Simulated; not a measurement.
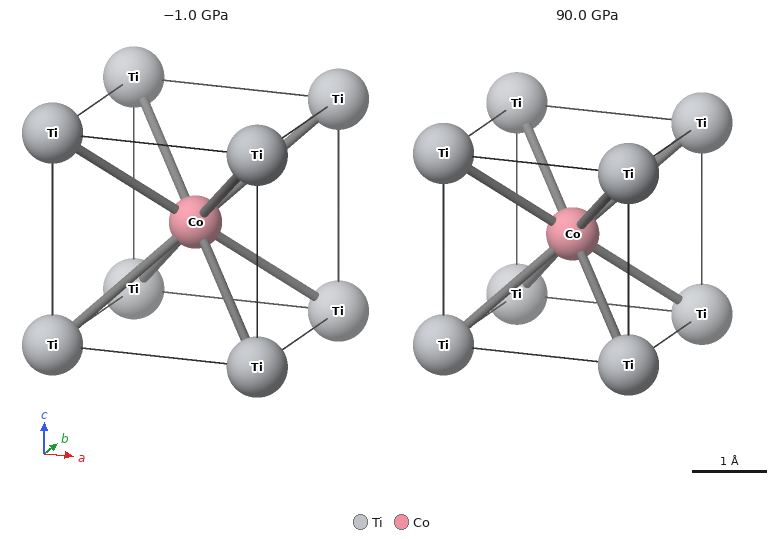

A crystal of TiCo (set up in Pm-3m), relaxed (cell and atoms) at several target pressures. The picture shows the first and the last member. The picture is a ball-and-stick view of the cell of the calculation, seen slightly off an axis.

Computed with an electronic-structure code: DFT PBE, scalar-relativistic, plane waves, PAW. Settings: plane-wave cutoff 420 eV; k-point mesh 14 × 14 × 14 at −1.0 to 25.0, 16 × 16 × 16 at 50.0 and 90.0 GPa; occupations gaussian; smearing width 0.1 eV; collinear spin; cell and atoms relaxed; force threshold 0.008 eV/Å.

| pressure (GPa) | volume (Å³/atom) | a (Å) |
| --- | --- | --- |
| −1.0 | 13.390 | 2.992 |
| 0.0 | 13.306 | 2.986 |
| 1.0 | ? | ? |
| 4.0 | 12.997 | 2.962 |
| 12.0 | 12.467 | 2.921 |
| 25.0 | 11.790 | 2.868 |
| 50.0 | 10.867 | 2.791 |
| 90.0 | 9.882 | 2.704 |

Estimate the missing row from the others, and compare with the calculation.

Murnaghan's form V = V₀(1 + B′P/B₀)^(−1/B′), with V₀ = 13.306 Å³ from the row at zero pressure, fits the other rows with B₀ = 163 GPa and B′ = 3.81 (largest miss 0.008 Å³). At 1.0 GPa it gives 13.306 × (1 + 3.81 × 1.0/163)^(−1/3.81) = 13.226 Å³ per atom. The calculation gives 13.223 Å³/atom (a = 2.979 Å). The estimate is 0.003 Å³/atom too high. From the first member to the last: Ti–Ti 2.992 → 2.704 Å, Co–Ti 2.591 → 2.341 Å.

The whole series:

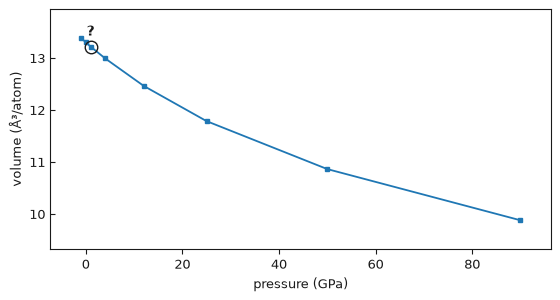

The cells carry a magnetic moment (1.0 to 0.0 μB per cell, summed over the sites, first to last member); only the order that this cell allows was tried.

Cost: 8 of the runs behind this (inputs of 2 atoms) took 14 to 45 s of wall time each (median 26 s), on one thread of Arm Neoverse N1 or Intel Xeon Platinum 8488C (Sapphire Rapids). Among them: PBE cell relaxation, 45 s. Launch command: `dft run input.yaml --threads 1 --pin off --max-ram 2560MiB --backend cpu --events-out ev --progress --plain --runs-dir out`. The hosts were shared with other jobs. The program was a development build.
